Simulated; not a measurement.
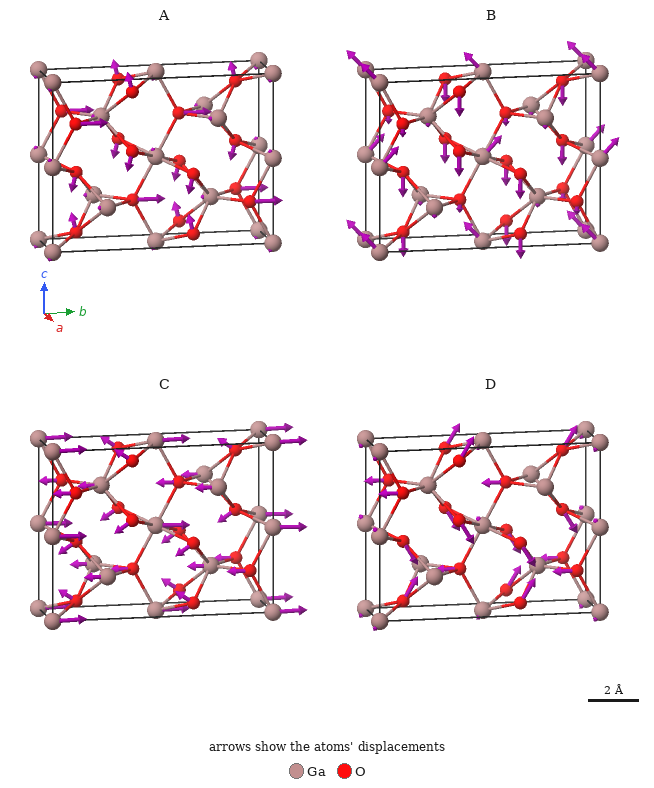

Four optical modes of crystalline Ga$_{2}$O$_{3}$ at the zone centre, in no order. The purple arrows are the displacements of the atoms (eigenvector over the root of the mass), of arbitrary overall length and sign. Style: ball-and-stick. Shown: the conventional cell (2 times the calculation's cell), slightly off an axis. Lengths and directions refer to the drawn axes.

Method: DFT LDA, scalar-relativistic, plane waves, PAW. Set-up: plane-wave cutoff 420 eV; k-point mesh 10 × 10 × 4; occupations gaussian; smearing width 0.05 eV; no spin polarisation.

Frequencies are those without the non-analytic (LO–TO) term.

Question: Order them from the lowest to the highest frequency (imaginary ones first).

Answer: B (214 cm⁻¹), C (376 cm⁻¹), A (538 cm⁻¹), D (625 cm⁻¹). B, B₁u: The kinetic energy is shared as Ga 70 %, O 30 %. C, B₂u: The kinetic energy is shared as Ga 83 %, O 17 %. A, B₂u: The kinetic energy is shared as O 93 %, Ga 7 %. D, B₂u: The kinetic energy is shared as O 94 %, Ga 6 %. Not drawn: 2 imaginary levels (50i cm⁻¹, 45i cm⁻¹), so the structure is unstable.

Timing: the LDA phonon run behind this took 4.6 min of wall time on 2 threads of AMD EPYC 7R43 (Zen 3), with a peak memory of 1.1 GiB. Launch command: `dft run input.yaml --threads 2 --pin off --max-ram 5120MiB --backend cpu --events-out ev --progress --plain --runs-dir out`. The host was shared with other jobs. The program was a development build.
